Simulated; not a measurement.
System: In₂O₃, space group R-3c (No. 167).

The given structure:
```xyz
10
Lattice="2.7309 1.5767 4.7907 -2.7309 1.5767 4.7907 0.0000 -3.1534 4.7907" Properties=species:S:1:pos:R:3 pbc="T T T"
In    0.0000    0.0000    5.1406
In    0.0000    0.0000    2.0455
In    0.0000    0.0000    9.2315
In    0.0000    0.0000   12.3267
O    -1.1168    1.5767    8.3838
O    -0.8071   -1.7555    8.3838
O     1.9238    0.1788    8.3838
O     1.1168   -1.5767    5.9884
O     0.8071    1.7555    5.9884
O    -1.9238   -0.1788    5.9884
```

Method: biaxial strain in the xy plane and strain along z of a crystal, fractional coordinates fixed, by plane-wave density functional theory with PAW datasets, free energies less that of the undisturbed cell. Level: LDA, no spin polarisation.

- wave cutoff: 420 eV
- k mesh: 6×6×6
- occupations: Gaussian
- smearing width: 0.05 eV
- k shift: (0, 0, 0) (mesh steps)
- start: relaxed

Describe the result: the map of the energy change over strain zz and strain xx = yy. The grid: strain zz −0.08, −0.04, 0, 0.04, 0.08 ; strain xx = yy −0.08, −0.04, 0, 0.04, 0.08.

At the origin the energy is lower than all eight neighbouring grid points, so a minimum lies at or close to the given structure. The energy change is least, 0 meV/atom, at strain zz of 0 and strain xx = yy of 0, and largest, 565 meV/atom, at strain zz of −0.08 and strain xx = yy of −0.08. Near the origin the softest direction lies along strain zz, turned by about 18° so that strain xx = yy takes the opposite sign; the curvature across the valley is 5.3 times that along it.

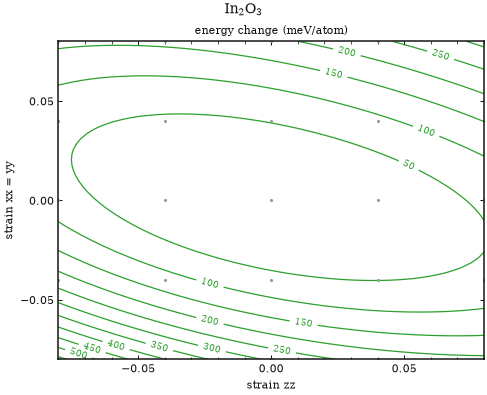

Note: gap closes along the scan on a mesh chosen for the insulator.

Cost: 25 of the runs behind this (LDA single point; inputs of 10 atoms) took 4.7 to 27 s of wall time each (median 5.6 s), on 2 threads of Arm Neoverse V2 or Intel Xeon at 2.5 GHz (Skylake/Cascade Lake). Launch command: `dft run input.yaml --threads 2 --pin off --max-ram 5120MiB --backend cpu --events-out ev --progress --plain --runs-dir out`. The hosts were shared, so the times are rough. The program was a development build.
